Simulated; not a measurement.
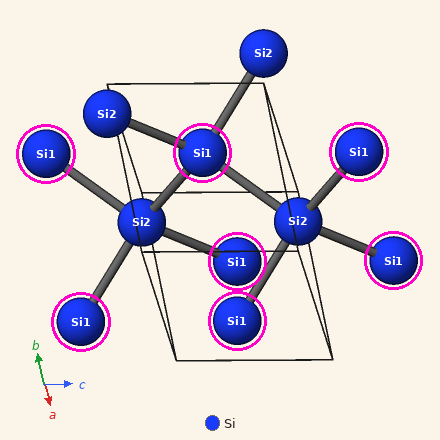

The system is Si (I4_1/amd, No. 141; 2 atoms in the cell); the picture shows the reference structure. Atom Si1 is moved over a plane while all other atoms and the cell stay fixed (its periodic images move with it) (x along [1 0 0], y along [0 1 0], z along [0 0 1] of the conventional cell). Coordinates scanned: (1) shift of Si1 along the Cartesian direction [1 1 0]; (2) shift of Si1 along z. The grid has 5 × 5 points; 9 points were computed and 16 follow by symmetry. Points are written as (first, second). All energies are given in eV per cell relative to the lowest grid point. The reference cell is the one listed in the database, not relaxed at this level. Method: DFT PBE, scalar-relativistic, plane waves, PAW. Settings: cutoff 420 eV, k-mesh 20×20×20, gaussian smearing 0.15 eV, no spin polarisation.

Its coordinates:

```xyz
2
Lattice="-2.3714 2.3714 1.3293 2.3714 -2.3714 1.3293 2.3714 2.3714 -1.3293" Properties=species:S:1:pos:R:3 pbc="T T T"
Si    2.3714    0.0000    0.6646
Si    0.0000    0.0000    1.3293
```

Range: shift of Si1 along the Cartesian direction [1 1 0] from −0.6 to 0.6 Å; shift of Si1 along z from −0.6 to 0.6 Å.

**What landscape does the calculation give?**

The lowest grid point is at (0.0 Å, 0.0 Å). It is the only kind of minimum in the scanned range. The highest grid point, (−0.6 Å, −0.6 Å), lies 1.43 eV above the lowest. Fitted over the points near the minimum, the curvatures are about 1 and 6.4 eV/Å² along the soft and the stiff direction.

```csv
"second ↓, first →",−0.6,−0.3,0.0,0.3,0.6
0.6,1.43,0.39,0.09,0.39,1.43
0.3,1.36,0.34,0.04,0.34,1.36
0.0,1.31,0.30,0.00,0.30,1.31
−0.3,1.36,0.34,0.04,0.34,1.36
−0.6,1.43,0.39,0.09,0.39,1.43
```

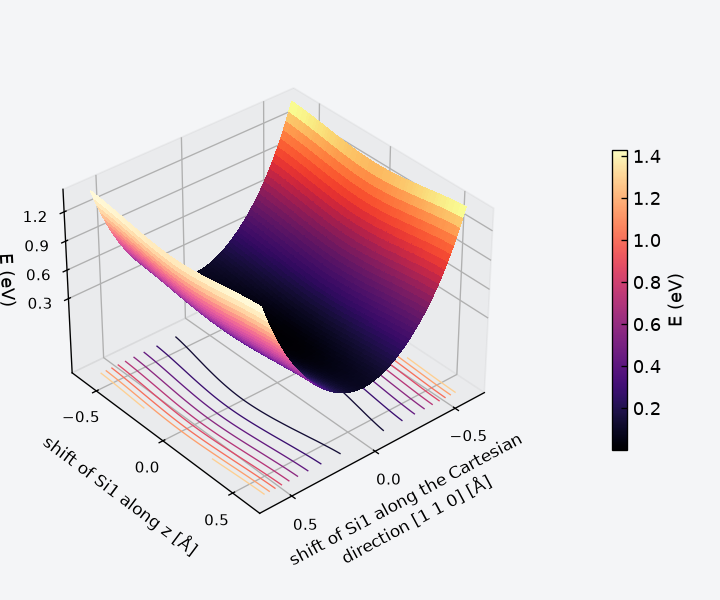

The picture shows a relief with its contours projected below. Between grid points the surface is interpolated.
